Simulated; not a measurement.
A periodic structure is given below.

```cif
data_structure
_symmetry_space_group_name_H-M 'P 1'
_symmetry_Int_Tables_number 1
_cell_length_a 4.6356
_cell_length_b 4.6356
_cell_length_c 6.3919
_cell_angle_alpha 90.000
_cell_angle_beta 90.000
_cell_angle_gamma 90.000
_cell_volume 137.36
loop_
_atom_site_label
_atom_site_type_symbol
_atom_site_fract_x
_atom_site_fract_y
_atom_site_fract_z
_atom_site_occupancy
Cd1 Cd 0.00000 0.00000 0.00000 1
Te1 Te 0.50000 0.00000 0.25000 1
Cd2 Cd 0.50000 0.50000 0.50000 1
Te2 Te 0.00000 0.50000 0.75000 1
```

### Summarise the structure in words.

Its composition is CdTe. The space group is I-4m2 (No. 119); the lattice is body-centred tetragonal. Cell content 2 Cd, 2 Te; Z = 2. The polyhedra are CdTe4 tetrahedra; they share corners. Each Cd has four Te in a tetrahedral arrangement at 2.82 Å. About every Te there are four Cd in a tetrahedral arrangement at 2.82 Å. The bonds build a three-dimensional framework.

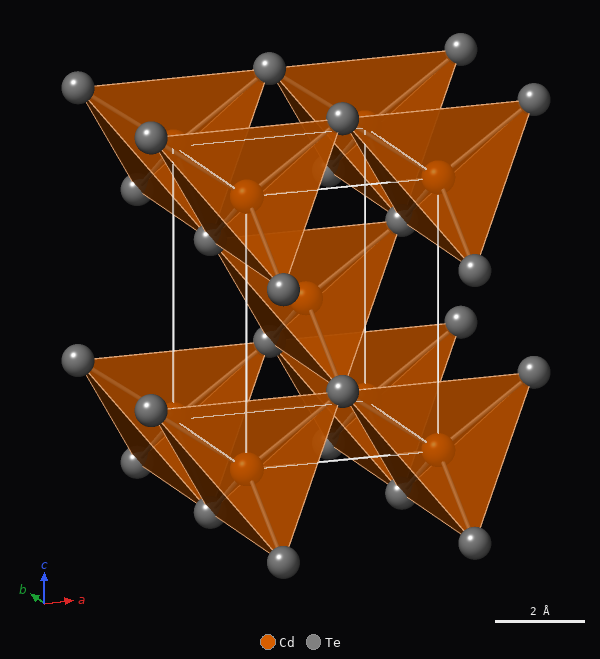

This polyhedral model is shown slightly off an axis. The outline marks the conventional unit cell. Some atoms of the next cells are drawn as well. Colours: cadmium orange, tellurium grey.

The cell started as a structure as deposited in the Crystallography Open Database. The cell was then strained or its atoms displaced on purpose. It was the input of a calculation with the program.

Run time: the r2SCAN single point behind this (2 atoms in its input) took 32 s on one thread of Intel Xeon at 2.5 GHz (Skylake/Cascade Lake), with a peak memory of 0.62 GiB. The command was `dft run input.yaml --threads 1 --pin off --max-ram 2560MiB --backend cpu --events-out ev --progress --plain --runs-dir out`. The host was shared, so the time is rough. The program was a development build.
